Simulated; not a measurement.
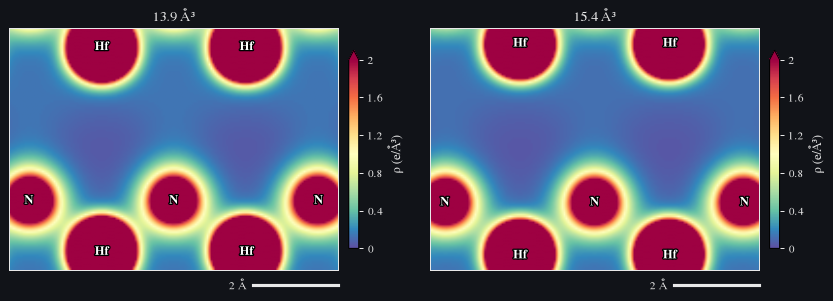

HfN. The valence pseudo-density of cells scaled evenly to different volumes (given per atom above each panel), on the (11̄0) plane of each (indices in the axes of the cell below), at one length scale and on one colour scale.

A structure from a database of computed crystals, not necessarily the ambient phase.

Method: Kohn-Sham DFT of a periodic cell, r2SCAN, built-in PAW.

The largest cell:

```
Hf N
1.0
     0.00000    2.48713    2.48713
     2.48713    0.00000    2.48713
     2.48713    2.48713    0.00000
Hf N
1 1
Direct
  0.00000 0.00000 0.00000
  0.25000 0.25000 0.25000
```

| volume (Å³/atom) | Hf–N contact in the plane (Å) | ρ at its midpoint (e/Å³) | pressure (GPa) | 
| --- | --- | --- | --- |
| 13.91 | 2.083 | 0.818 | 11.3 | 
| 14.50 | 2.112 | ? | ? | 
| 15.38 | 2.154 | 0.689 | −9.2 | 

Q: What values belong in the row with question marks?

A: Over the known rows ln ρ falls by 2.42 per Å of Hf–N distance (the line through the two), which gives 0.763 e/Å³ at 2.112 Å; the calculation gives 0.762 e/Å³. For the pressure, a straight line in volume between the neighbouring rows gives 3.1 GPa; the calculation gives 1.8, lower because pressure rises ever faster on compression.

Run times: 3 timed runs behind this (r2SCAN single point; inputs of 2 atoms) took 9 to 9.8 s of wall time each, on 2 threads of Intel Xeon at 2.5 GHz (Skylake/Cascade Lake). Launch command: `dft run input.yaml --threads 2 --pin off --max-ram 5632MiB --backend cpu --events-out ev --progress --plain --runs-dir out`. The hosts were shared, so the times are rough. The program was a development build.
